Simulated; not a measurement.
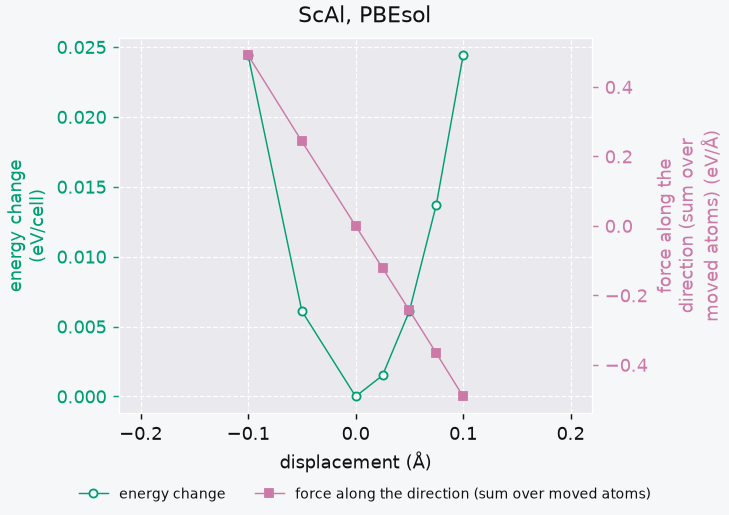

Plotted: energy change and force along the direction (sum over moved atoms) against displacement for ScAl, space group Pm-3m (No. 221).

The given structure:
```yaml
crystal:
  lattice:
    - [3.37035, 0.00000, 0.00000]
    - [0.00000, 3.37035, 0.00000]
    - [0.00000, 0.00000, 3.37035]
  atoms:
    - { symbol: Sc, position: [0.50000, 0.50000, 0.50000] }
    - { symbol: Al, position: [0.00000, 0.00000, 0.00000] }
```

Calculation: all atoms of one element of a crystal moved along a line, all else fixed, by plane-wave density functional theory with PAW datasets, free energies less that of the undisturbed cell; scalar-relativistic. Level: PBEsol, no spin polarisation.

wave cutoff 420 eV; k mesh 14×14×14; occupations Gaussian; smearing width 0.15 eV; k shift (0, 0, 0) (mesh steps); start as given; moved element Sc; direction (−0.5774, −0.5774, −0.5774) (Cartesian unit vector).

The points at displacement −0.15, −0.05, 0.1 and 0.2 follow from computed ones by symmetry.

The points at displacement −0.200 Å, −0.150 Å, 0.125 Å, 0.150 Å, 0.175 Å and 0.200 Å are left out of the plot. What values does the calculation give there?

```json
{"displacement (Å)": "-0.200", "energy change (eV/cell)": "0.0993", "force along the direction (sum over moved atoms) (eV/Å)": "1.02"}
{"displacement (Å)": "-0.150", "energy change (eV/cell)": "0.0553", "force along the direction (sum over moved atoms) (eV/Å)": "0.75"}
{"displacement (Å)": "0.125", "energy change (eV/cell)": "0.0382", "force along the direction (sum over moved atoms) (eV/Å)": "-0.62"}
{"displacement (Å)": "0.150", "energy change (eV/cell)": "0.0553", "force along the direction (sum over moved atoms) (eV/Å)": "-0.75"}
{"displacement (Å)": "0.175", "energy change (eV/cell)": "0.0756", "force along the direction (sum over moved atoms) (eV/Å)": "-0.88"}
{"displacement (Å)": "0.200", "energy change (eV/cell)": "0.0993", "force along the direction (sum over moved atoms) (eV/Å)": "-1.02"}
```

Note: reference crystal is not relaxed.

Timing: 9 of the runs behind this (PBEsol single point; inputs of 2 atoms) took 8.2 to 27 s of wall time each (median 19 s), on one thread of Intel Xeon at 2.5 GHz (Skylake/Cascade Lake). Launch command: `dft run input.yaml --threads 1 --pin off --max-ram 2560MiB --backend cpu --events-out ev --progress --plain --runs-dir out`. The hosts were shared, and the program was a development build.
